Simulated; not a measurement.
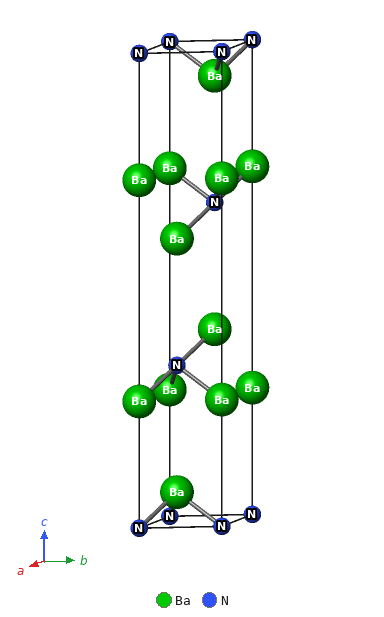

The figure gives a ball-and-stick picture of the atoms, viewed slightly off an axis. The conventional unit cell is outlined; an atom on or near a face, edge or corner is repeated at each equivalent position.

Edges and angles: a = 3.856 Å, b = 3.856 Å, c = 22.181 Å, α = 90.00°, β = 90.00°, γ = 120.00°.

**What is the chemical formula?**

Ba₂N. The cell holds 6 Ba, 3 N, counting shared atoms by their share.

**Lattice type?**

Rhombohedral (trigonal R) lattice; the crystal system is trigonal.

**Which space group does it belong to?**

R-3m (No. 166), with Ba on 6c and N on 3a.

**Describe the environment of the Ba atoms.**

Each Ba has three N in a trigonal pyramidal arrangement at about 2.7 Å.

It derives from a measured structure from the Crystallography Open Database. This is the structure after a relaxation with the program, DFT LDA, scalar-relativistic, plane waves, PAW.

Run time: the LDA cell relaxation behind this (3 atoms in its input) took 6.9 min on one thread of Intel Xeon at 2.5 GHz (Skylake/Cascade Lake), with a peak memory of 0.6 GiB. The host was shared, so the time is rough. The program was a development build.
